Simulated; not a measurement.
Start from this file.

```cif
data_structure
_symmetry_space_group_name_H-M 'I 4/m c m'
_symmetry_Int_Tables_number 140
_cell_length_a 5.4871
_cell_length_b 5.4871
_cell_length_c 7.8086
_cell_angle_alpha 90.000
_cell_angle_beta 90.000
_cell_angle_gamma 90.000
_cell_volume 235.10
loop_
_atom_site_label
_atom_site_type_symbol
_atom_site_symmetry_multiplicity
_atom_site_Wyckoff_symbol
_atom_site_fract_x
_atom_site_fract_y
_atom_site_fract_z
_atom_site_occupancy
Sr1 Sr 4 b 0.00000 0.50000 0.25000 1
Ti1 Ti 4 c 0.00000 0.00000 0.00000 1
O1 O 4 a 0.00000 0.00000 0.25000 1
O2 O 8 h 0.22535 0.72535 0.00000 1
```

Question: What does this file describe?

Answer: The stoichiometry is SrTiO3. Its lattice is body-centred tetragonal, its space group I4/mcm (No. 140). Atoms per cell: 20 (4 Sr, 4 Ti, 12 O). The polyhedra are TiO6 octahedra; they share corners. Sr bonds to twelve O in a distorted cuboctahedral arrangement at 2.62 to 2.89 Å. Around each Ti lie six O in an octahedral arrangement at 1.95 Å. O bonds to four Sr and two Ti in a distorted octahedral arrangement (2.62 to 2.89 Å to Sr, 1.95 Å to Ti). The bonds build a three-dimensional framework.

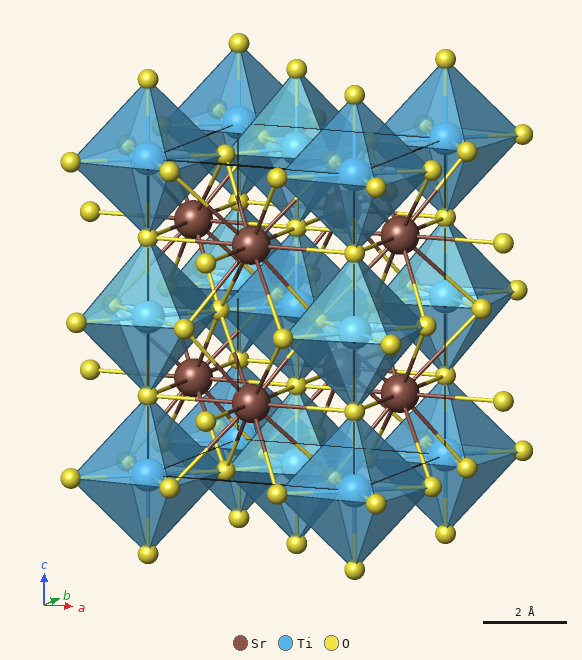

Drawn in the polyhedral manner and seen slightly off an axis. The frame is the conventional unit cell; atoms at its boundary are shown with their periodic copies. Some atoms of the next cells are drawn as well.

Its origin is a structure based on an entry of the Crystallography Open Database. Earlier steps of the study may have refined or changed the cell and positions. A calculation with the program used it as input.
